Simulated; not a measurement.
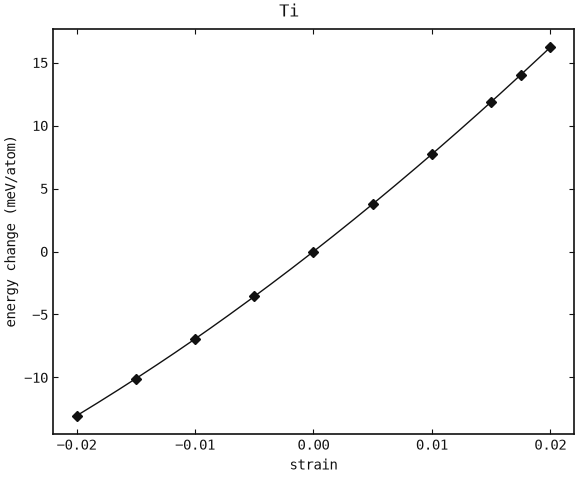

The picture above shows the energy change against strain for Ti, space group Im-3m (No. 229).

Structure:
```yaml
crystal:
  lattice:
    - [-1.64100, 1.64100, 1.64100]
    - [1.64100, -1.64100, 1.64100]
    - [1.64100, 1.64100, -1.64100]
  atoms:
    - { symbol: Ti, position: [0.00000, 0.00000, 0.00000] }
```

Computed with an electronic-structure code: homogeneous strain of a crystal along one Voigt pattern with engineering shear, fractional coordinates fixed, by plane-wave density functional theory with PAW datasets, free energies less that of the undisturbed cell, pressure positive in compression; scalar-relativistic. Level: PBEsol, no spin polarisation.

wave cutoff 420 eV; k mesh 20×20×20; occupations Gaussian; smearing width 0.15 eV; k shift (0, 0, 0) (mesh steps); start as given; strain pattern (1, 0, 0, 0, 0, 0) (xx yy zz yz xz xy with engineering shear).

From this curve and the settings, what does the calculation give for the tensile stress summed over the strain pattern and pressure at the same points?

The tensile stress summed over the strain pattern rises from 5.139 GPa at strain −0.0200 to 8.027 GPa at 0.0200. The pressure falls from −4.768 GPa at strain −0.0200 to −8.353 GPa at 0.0200.

```csv
strain,tensile stress summed over the strain pattern (GPa),pressure (GPa)
-0.0200,5.139,-4.768
-0.0150,5.530,-5.257
-0.0100,5.913,-5.733
-0.0050,6.287,-6.198
0.0000,6.651,-6.651
0.0050,7.008,-7.093
0.0100,7.356,-7.524
0.0150,7.695,-7.944
0.0175,7.862,-8.150
0.0200,8.027,-8.353
```

Limits of the calculation: reference crystal is not relaxed.

Cost: 10 of the runs behind this (PBEsol single point) took 5.2 to 8.1 s of wall time each (median 5.9 s), on one thread of Arm Neoverse V1 or Intel Xeon Platinum 8259CL (Skylake/Cascade Lake). Launch command: `dft run input.yaml --threads 1 --pin off --max-ram 2560MiB --backend cpu --events-out ev --progress --plain --runs-dir out`. The hosts were shared, and the program was a development build.
